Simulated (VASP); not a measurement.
## Energy of SiO₂ along an even scaling of the cell

System: SiO₂ (6 atoms in the cell).
Method: Kohn-Sham DFT of a periodic cell, PBE, VASP PAW PBE potentials, recommended, no spin polarisation (VASP 6.6.1).

The 7 runs differ only in the geometry, by an even scaling of the cell at fixed fractional positions. The structure derives from a Materials Project entry.

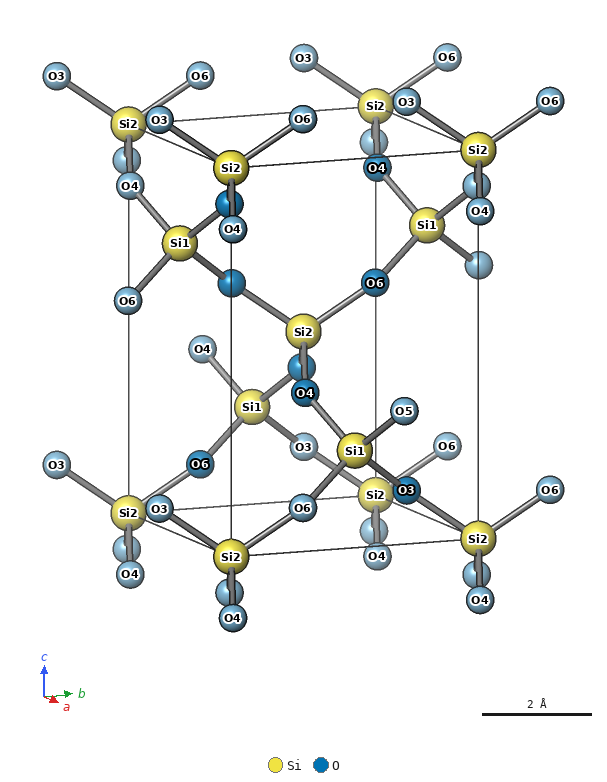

Figure 1. The structure of run 4 (ball-and-stick view of the cell 2 times as large as that of the calculation, set on its symmetry axes, seen slightly off an axis; neighbours outside the cell are drawn fainter; atoms are numbered from 1 in the order of the input).

## INCAR of run 4
```
PREC     = Accurate       # precision mode
ENCUT    = 520            # plane-wave cutoff, eV
EDIFF    = 1E-7           # SCF threshold, eV
ISMEAR   = -1             # smearing method
SIGMA    = 0.05           # smearing width, eV
LREAL    = False          # projectors in reciprocal space
LASPH    = True           # aspherical terms in the spheres
NELM     = 60             # most SCF steps
ALGO     = Normal         # electronic algorithm
ISIF     = 2              # what is computed and relaxed
LWAVE    = False          # write WAVECAR
LCHARG   = False          # write CHGCAR
GGA      = PE             # functional
NBANDS   = 25             # bands
```

## KPOINTS of run 4
```
regular mesh
0
Gamma
  8 8 8
```

## POSCAR of run 4
```
SiO2
1.0
   -2.4772904627      2.4772904627      3.6556712422
    2.4772904627     -2.4772904627      3.6556712422
    2.4772904627      2.4772904627     -3.6556712422
Si O
2 4
Direct
    0.7500000000      0.2500000000      0.5000000000
    0.0000000000      0.0000000000      0.0000000000
    0.8750000000      0.0282138700      0.6532138700
    0.7782138700      0.1250000000      0.1532138700
    0.9717861300      0.6250000000      0.8467861300
    0.3750000000      0.2217861300      0.3467861300
```

Command:
```bash
cat potpaw_PBE.64/Si/POTCAR potpaw_PBE.64/O/POTCAR > POTCAR
mpirun -np 1 vasp_std > vasp.out
```

Lattice vectors (Å) and fractional positions of run 4:
```
  -2.477290    2.477290    3.655671
   2.477290   -2.477290    3.655671
   2.477290    2.477290   -3.655671
Si  0.750000  0.250000  0.500000
Si  0.000000  0.000000  0.000000
O   0.875000  0.028214  0.653214
O   0.778214  0.125000  0.153214
O   0.971786  0.625000  0.846786
O   0.375000  0.221786  0.346786
```

Run 5 has the same physical settings and fractional positions; its lattice vectors (Å) are:
```
  -2.493697    2.493697    3.679882
   2.493697   -2.493697    3.679882
   2.493697    2.493697   -3.679882
```

## Results, with one run withheld

| run | volume per atom (Å³) | free energy per atom, from the lowest run given (meV) | pressure (GPa) | gap on the mesh (eV) |
| --- | --- | --- | --- | --- |
| 1 | 14.059 | 64.41 | 16.61 | 6.24 |
| 2 | 14.358 | 37.21 | 12.19 | 6.14 |
| 3 | 14.657 | 17.87 | 8.19 | 6.04 |
| 4 | 14.956 | 5.65 | 4.56 | 5.92 |
| 5 | 15.256 | ? | ? | ? |
| 6 | 15.555 | 0.00 | −1.69 | 5.69 |
| 7 | 15.854 | 5.39 | −4.38 | 5.56 |

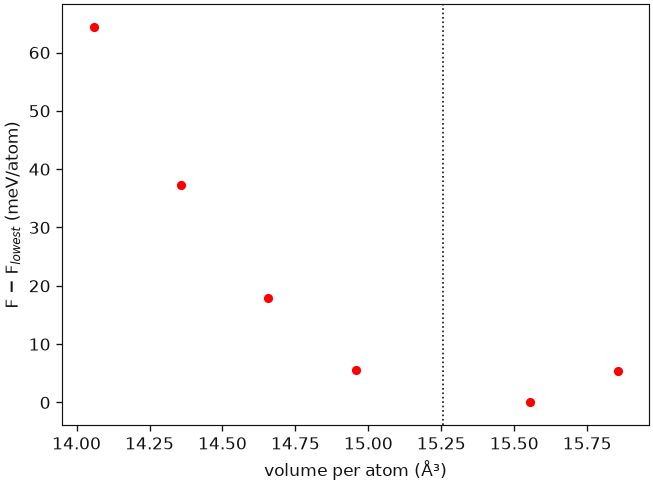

Figure 2. Free energy per atom of the runs given; the dotted line marks run 5.

Fit the runs given and predict run 5.

A cubic polynomial in V^(−2/3) (the Birch–Murnaghan form), fitted to the 6 runs given, misses them by at most 0.01 meV per atom. With x = V^(−2/3) − 0.16527 Å⁻², it reads F = 7.9972 + 4724.9 x + 6.3803e+05 x² + 1.0859e+05 x³ (meV per atom). At run 5 it gives −0.11 meV per atom, and the run itself gives −0.10. The slope of the fit gives a pressure −dF/dV of 1.46 GPa there, and the run prints 1.28 GPa. The two needn't agree exactly: the fit is approximate, and the printed stress carries an error of its own. The fit has its minimum at 15.399 Å³ per atom, where V d²F/dV² gives 154 GPa. Cell shape and fractional positions are held, so this is the stiffness under even scaling; the relaxed bulk modulus wasn't computed. The gap on the mesh goes, without turning, from 6.24 eV in run 1 to 5.56 eV in run 7; run 5 has 5.81 eV. These are gaps of this functional on this mesh, which can miss the band edges; they aren't the measured gap.

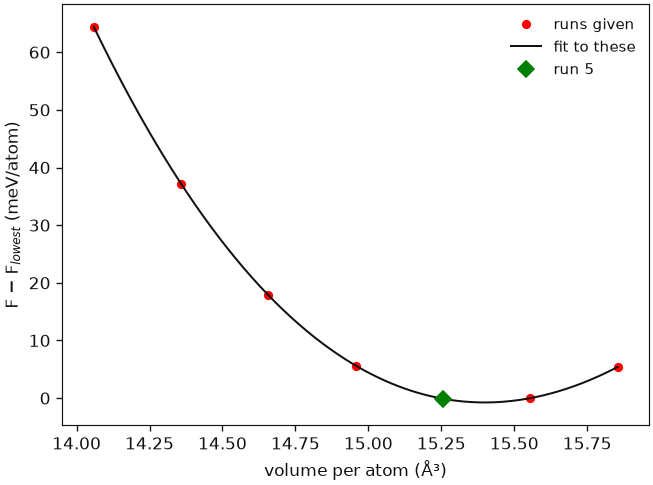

Figure 3. The fit and the withheld run.

## OSZICAR and lines of OUTCAR (run 5)
```
N       E                     dE             d eps       ncg     rms          rms(c)
DAV:   1     0.178609178109E+03    0.17861E+03   -0.15967E+04  2950   0.113E+03
DAV:   2    -0.413941123749E+02   -0.22000E+03   -0.21021E+03  3976   0.272E+02
DAV:   3    -0.537777439176E+02   -0.12384E+02   -0.12328E+02  3925   0.667E+01
DAV:   4    -0.539030207902E+02   -0.12528E+00   -0.12521E+00  3571   0.764E+00
DAV:   5    -0.539046069917E+02   -0.15862E-02   -0.15859E-02  3876   0.850E-01    0.205E+01
DAV:   6    -0.474718371751E+02    0.64328E+01   -0.20335E+01  3528   0.285E+01    0.100E+01
DAV:   7    -0.474865062215E+02   -0.14669E-01   -0.71708E-01  3837   0.454E+00    0.354E+00
DAV:   8    -0.474790354237E+02    0.74708E-02   -0.35755E-02  3745   0.158E+00    0.138E+00
DAV:   9    -0.474840824911E+02   -0.50471E-02   -0.21871E-02  3661   0.108E+00    0.282E-01
DAV:  10    -0.474854668877E+02   -0.13844E-02   -0.17772E-03  3181   0.257E-01    0.775E-02
DAV:  11    -0.474854517255E+02    0.15162E-04   -0.45068E-04  3793   0.149E-01    0.205E-02
DAV:  12    -0.474854560730E+02   -0.43475E-05   -0.16193E-05  3568   0.277E-02    0.147E-02
DAV:  13    -0.474854579501E+02   -0.18770E-05   -0.32769E-06  3554   0.127E-02    0.309E-03
DAV:  14    -0.474854581154E+02   -0.16534E-06   -0.13864E-07  2773   0.265E-03    0.110E-03
DAV:  15    -0.474854581264E+02   -0.10989E-07   -0.17206E-08  2657   0.109E-03
   1 F= -.47485458E+02 E0= -.47485458E+02  d E =-.403333E-10
[... from OUTCAR:]
  free energy    TOTEN  =       -47.48545813 eV
  energy without entropy =      -47.48545813  energy(sigma->0) =      -47.48545813
 E-fermi :   0.5602     XC(G=0):  -8.0959     alpha+bet : -8.5130
  free  energy   TOTEN  =       -47.4854581264 eV
  energy  without entropy=      -47.4854581264  energy(sigma->0) =      -47.48545813
```

Wall time of the runs with 6 atoms in the input: PBE single point, 2.1 min; PBE equation of state (6 runs), 2 to 2.2 min each. They ran on one MPI rank of Intel Xeon Platinum 8488C (Sapphire Rapids). Each time covers all that its run computed. The hosts were shared with other jobs.
